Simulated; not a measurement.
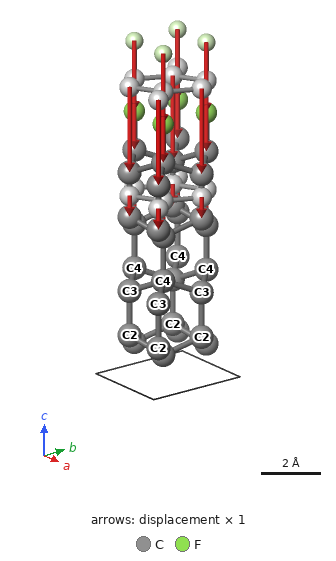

This is a constrained relaxation of a slab of composition C₈F (cut from the P6_3/mmc phase). The starting structure is drawn faded, the final one solid; red arrows show the displacements, at their true length.

A ball-and-stick model of the 2 × 2 repeat of the cell, outlined in the plane, without the vacuum, seen slightly off an axis.

Case: F put at a top C site. The slab is the (0 0 1) face of C with F on it. 4 atoms are held fixed.

All numbers below come from DFT PBEsol, scalar-relativistic, plane waves, PAW. Set-up: plane-wave cutoff 420 eV; k-point mesh 12 × 12 × 1; occupations gaussian; smearing width 0.05 eV; collinear spin; dipole correction; atoms relaxed in a fixed cell; force threshold 0.03 eV/Å; at most 70 steps.

Q: What happened in the run?

A: The energy falls by 5.475 eV per cell of the calculation in 20 accepted moves (21 points after the start). Largest force component left free by the constraints: 9.9 eV/Å at the start, 0.016 eV/Å at the end. 1 step only repeated the SCF at the same geometry. The largest move is that of a C atom, 3.00 Å along the normal (−c). Largest moves by element: C 3.00 Å, F 2.47 Å. The lattice vectors keep their values. Among the contacts that change: C–C 3.818 → 1.559 Å, C–C 2.804 → 1.560 Å, C–C 1.443 → 1.531 Å, C–F 1.340 → 1.358 Å. New near contacts form, among them: C–C (2.80 → 1.56 Å), C–C (3.82 → 1.56 Å). Bond angles that change, for instance: C–C–F 90.0° → 109.5°, C–C–C 120.0° → 109.4°. The run may lie on a higher electronic state than the lowest, so the end point isn't shown to be the ground-state structure. The run took 13 min on 2 threads of AMD EPYC (Zen 3), on a shared host, peak memory 0.62 GiB.

Limits of the set-up: the periodic images lie only 2.5 Å apart, so the values are limited by the cell's size.
